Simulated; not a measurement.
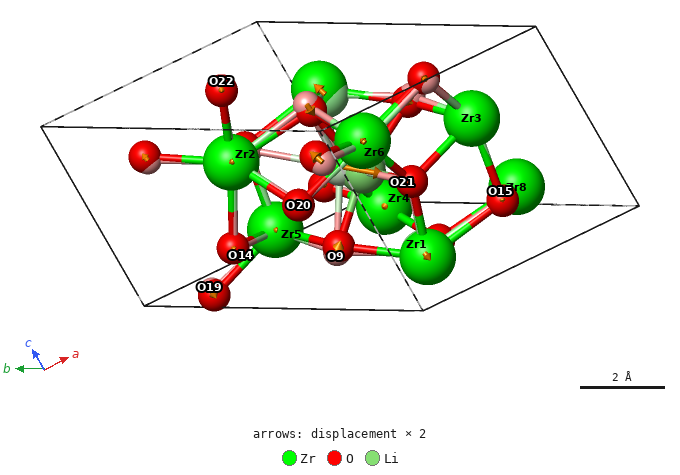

A relaxation of a defect cell of composition LiZr₈O₁₆. The starting structure is drawn faded, the final one solid; orange arrows show the displacements, magnified 2 times.

Style: ball-and-stick. Shown: the cell of the calculation (origin shifted), from a free direction.

Atoms near the defect were shaken at random by about 0.05 Å in each direction, so part of the fall in energy undoes that.

Level of theory: DFT PBE, scalar-relativistic, plane waves, PAW. (plane-wave cutoff 420 eV; k-point mesh 2 × 2 × 2; occupations gaussian; smearing width 0.02 eV; mesh shifted by (0.5, 0.5, 0.5); collinear spin; atoms relaxed in a fixed cell; force threshold 0.03 eV/Å; at most 40 steps)

Question: What happened in the run?

Answer: Over 13 accepted moves (15 points after the start) the energy falls by 1.820 eV per cell of the calculation. The largest force component goes from 4.8 to 0.026 eV/Å. The line search rejected the trial steps at points 11, 13 of the run, counted from 0. The atom that moves furthest is the Li atom (0.55 Å along [0 −2 −1]). By element the largest moves are Li 0.55 Å, O 0.22 Å, Zr 0.19 Å. The cell stays as it was. Among the contacts that change: Li–O 2.322 → 2.957 Å, Li–Zr 2.923 → 3.435 Å, Li–Zr 3.471 → 2.980 Å, Li–Zr 2.017 → 2.448 Å. Bond angles that change, for instance: O–Li–O 131.2° → 155.5°, O–Li–O 137.3° → 118.4°, O–Li–O 123.8° → 107.1°. The program noted that the starting moments weren't kept. The run may lie on a higher electronic state than the lowest, so the end point isn't shown to be the ground-state structure.

Limits of the set-up: the k-point mesh is coarse for a cell with partly filled bands; the periodic images lie only 6.8 Å apart, so the values are limited by the cell's size.

Cost: a run of the PBE relaxation behind this (25 atoms in its input) took 4 min on 8 threads of Arm Neoverse V2, with a peak memory of 1.5 GiB. The command was `dft run input.yaml --threads 8 --pin off --max-ram 16384MiB --backend cpu --events-out ev --progress --plain --runs-dir out`. The host was shared, and the program was a development build.
